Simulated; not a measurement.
# AlGaN₂: 7 runs along one coordinate

System: AlGaN₂ (Cm, 4 atoms in the cell).
Method: DFT r2SCAN, scalar-relativistic, plane waves, PAW, no spin polarisation.

The 7 runs differ only in the geometry, by a strain of the cell at fixed fractional positions. Against run 4, the strain is εyy = η. The structure derives from a Materials Project entry.

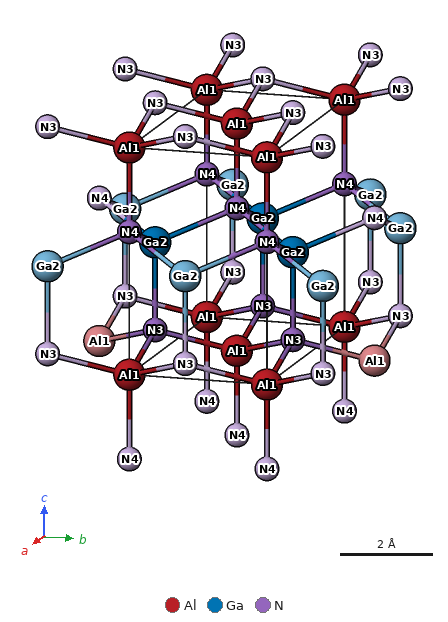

Figure 1. The structure of run 4 (ball-and-stick view of the cell 2 times as large as that of the calculation, set on its symmetry axes, seen slightly off an axis; neighbours outside the cell are drawn fainter; atoms are numbered from 1 in the order of the input). An atom can appear more than once, as a periodic image.

## Input of run 4
```yaml
crystal:
  lattice:
    - [3.1452826441, 0.0, 0.0]
    - [-1.572641322, 2.8600894055, 0.0]
    - [0.0, 0.0, 5.09689373]
  atoms:
    - { symbol: Al, position: [0.0, 0.0, 0.99926377] }
    - { symbol: Ga, position: [0.6666666667, 0.3333333333, 0.49717421] }
    - { symbol: "N", position: [0.6666666667, 0.3333333333, 0.11180364] }
    - { symbol: "N", position: [0.0, 0.0, 0.62815839] }
basis:
  ecutwfc: 500
kpoints:
  mp_grid: { grid: [12, 12, 6] }
hamiltonian:
  xc: r2scan
scf:
  occupations: { method: gaussian, width: 0.05 }
output:
  forces: true
  stress: true
  eigenvalues: true
```

Command:
```bash
dft run input.yaml --threads 1 --pin off --max-ram 2560MiB --backend cpu --events-out ev --progress --plain --runs-dir out
```

Lattice vectors (Å) and fractional positions of run 4:
```
   3.145283    0.000000    0.000000
  -1.572641    2.860089    0.000000
   0.000000    0.000000    5.096894
Al  0.000000  0.000000  0.999264
Ga  0.666667  0.333333  0.497174
N   0.666667  0.333333  0.111804
N   0.000000  0.000000  0.628158
```

Run 5 differs from it as follows:
```diff
-    - [-1.572641322, 2.8600894055, 0.0]
+    - [-1.572641322, 2.9281867723, 0.0]
```

## Results, with one run withheld

```tsv
run	strain parameter η (%)	free energy per atom, from the lowest run given (meV)	pressure (GPa)	gap on the mesh (eV)
1	−14.2857	182.18	29.03	3.55
2	−11.9048	91.15	19.70	3.55
3	−7.1429	0.00	5.18	3.46
4	0.0000	26.01	−9.04	2.91
5	2.3810	?	?	?
6	3.5714	88.51	−13.76	2.52
7	4.7619	114.62	−15.07	2.39
```

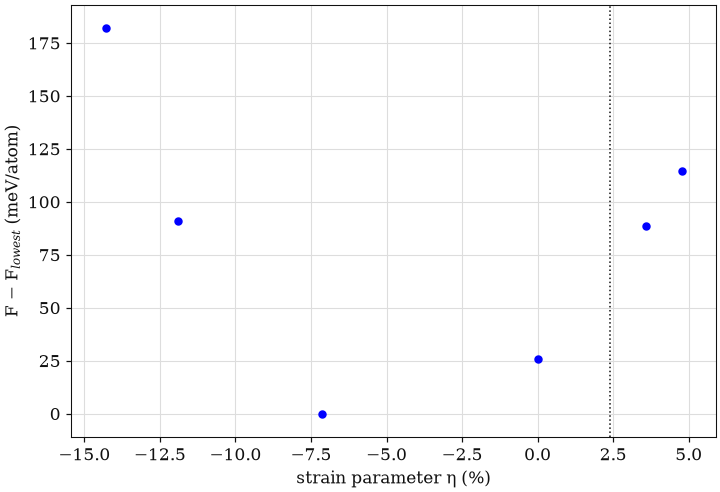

Figure 2. Free energy per atom of the runs given; the dotted line marks run 5.

What should run 5 give?

A cubic polynomial in the coordinate, fitted to the 6 runs given, misses them by at most 0.84 meV per atom. With x = η + 4.1667, it reads F = −9.5371 + 2.3464 x + 1.6698 x² − 0.042522 x³ (meV per atom). At run 5 it gives 65.48 meV per atom, and the run itself gives 64.87. The fit has its minimum at η = −4.8514 %. The fit misses that run by 0.61 meV per atom. The gap on the mesh goes, without turning, from 3.55 eV in run 1 to 2.39 eV in run 7; run 5 has 2.66 eV. These are gaps of this functional on this mesh, which can miss the band edges; they aren't the measured gap.

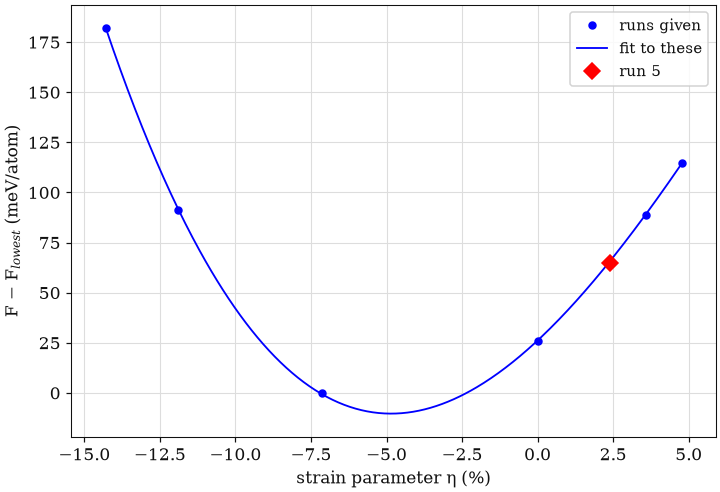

Figure 3. The fit and the withheld run.

## Output, shortened to warnings, some set-up lines, iterations and results (run 5)
```
Basis set: ecut = 500 eV, 1185 PW (Γ), exchange–correlation on 96×100×160 points (64 copies of the dense FFT grid, shifted against one another)
Symmetry: 2 space group operations
k-points: 242 of 864 (time reversal used)
Initial density: superposition of atomic densities (neutral atoms: chi_scale 0, normalization atom), corrected by the library's trained network
[...]
SCF iter   1: F=—  HF=-5104.459030 eV  |F-HF|=—  |Δ(HF+E_count)|=         —  Δρ=9.66e-3  dr2=2.63e-2  dr2_τ=2.02e-1  ethr=1.77e-3  ⟨swp⟩=5.2  Hψ=20530  notcnv=0
SCF iter   2: F=—  HF=-5104.544329 eV  |F-HF|=—  |Δ(HF+E_count)|=   8.53e-2  Δρ=4.39e-3  dr2=5.30e-3  dr2_τ=2.05e-4  ethr=1.01e-4  ⟨swp⟩=2.1  Hψ=10183  notcnv=0
SCF iter   3: F=—  HF=-5104.544067 eV  |F-HF|=—  |Δ(HF+E_count)|=   2.62e-4  Δρ=2.65e-3  dr2=1.32e-3  dr2_τ=8.94e-5  ethr=2.04e-5  ⟨swp⟩=2.0  Hψ=7766  notcnv=0
SCF iter   4: F=—  HF=-5104.544038 eV  |F-HF|=—  |Δ(HF+E_count)|=   2.90e-5  Δρ=7.09e-4  dr2=2.68e-4  dr2_τ=6.03e-5  ethr=5.08e-6  ⟨swp⟩=3.0  Hψ=7212  notcnv=0
SCF iter   5: F=—  HF=-5104.543984 eV  |F-HF|=—  |Δ(HF+E_count)|=   5.40e-5  Δρ=1.92e-4  dr2=1.78e-5  dr2_τ=2.08e-6  ethr=1.03e-6  ⟨swp⟩=2.0  Hψ=6512  notcnv=0
SCF iter   6: F=—  HF=-5104.543980 eV  |F-HF|=—  |Δ(HF+E_count)|=   3.76e-6  Δρ=6.00e-5  dr2=1.25e-6  dr2_τ=1.92e-7  ethr=6.86e-8  ⟨swp⟩=2.0  Hψ=5382  notcnv=0
SCF iter   7: F=—  HF=-5104.543980 eV  |F-HF|=—  |Δ(HF+E_count)|=   2.33e-8  Δρ=2.80e-5  dr2=2.76e-7  dr2_τ=1.61e-8  ethr=4.80e-9  ⟨swp⟩=2.0  Hψ=5560  notcnv=0
SCF iter   8: F=-5104.543980 eV  HF=-5104.543980 eV  |F-HF|=4.67e-9  |Δ(HF+E_count)|=   1.03e-8  Δρ=4.62e-6  dr2=8.95e-9  dr2_τ=1.16e-9  ethr=3.85e-10  ⟨swp⟩=4.0  Hψ=13199  …
SCF 1 converged in 8 iterations: F = -5104.543980 eV  dr2 = 8.95e-9
SCF converged after 8 iterations
Free energy (F): -5104.543980 eV
Harris-Foulkes:  -5104.543980 eV  (|F-HF|=4.67e-9)
Internal energy: -5104.543980 eV  (E = F + TS)
E sigma→0 (E₀):  -5104.543980 eV
Fermi energy:    8.821451 eV
--- Per-component energies (eV) ---
  E_band       = -32.763265
  E_kinetic    = 401.552543
  E_local      = -2603.104600  (includes V_loc(G=0)·N_el)
  E_nonlocal   = 529.921773
  E_hartree    = 1180.284884
  E_xc         = -218.516998
  E_vxc        = -259.974348  (∫ρ·V_xc dr)
  E_paw        = -2739.478888  (= ΣΔE_a)
  E_vpaw       = -475.910943  (= ΣTr[D̂ρ^β])
  E_aug_tail   = -0.000006  (compensation charges beyond the density's cutoff)
  E_vtau       = 14.182389  (kinetic-family band-sum trace: ∫τ·v_τ [+ j·A + Jᵃ·Aᵃ] dr)
  E_ewald      = -1654.430381
  E_core_change = -0.772307  (= ΣΔE_core)
  E_smearing   = -0.000000  (= −TS)
  E_closure    = 0.000000  (closes the sum)
  Σ components = -5104.543980   (vs F -5104.543980, Δ=0.00e0)
--- Forces (eV/Å), atoms counted from 1 ---
  atom   1  Al    -0.00000000    -0.18239267     0.21262356
  atom   2  Ga     0.00000000     0.25874841     0.29770755
  atom   3  N      0.00000000     0.30788134    -0.14392635
  atom   4  N     -0.00000000    -0.38422810    -0.36639717
  max |Σ_I F_I| component: 8.99e-6 eV/Å
--- Stress (GPa, compression-positive) ---
       -6.305829      -0.000000      -0.000000
       -0.000000     -26.219577      -0.070706
       -0.000000      -0.070746      -4.465071
  P = ⅓ Tr σ = -12.3302 GPa (-123.302 kbar)
```

Run times: 7 timed runs behind this (r2SCAN single point; inputs of 4 atoms) took 64 to 76 s of wall time each (median 70 s), on one thread of Intel Xeon at 2.5 GHz (Skylake/Cascade Lake). The hosts were shared, so the times are rough. The program was a development build.
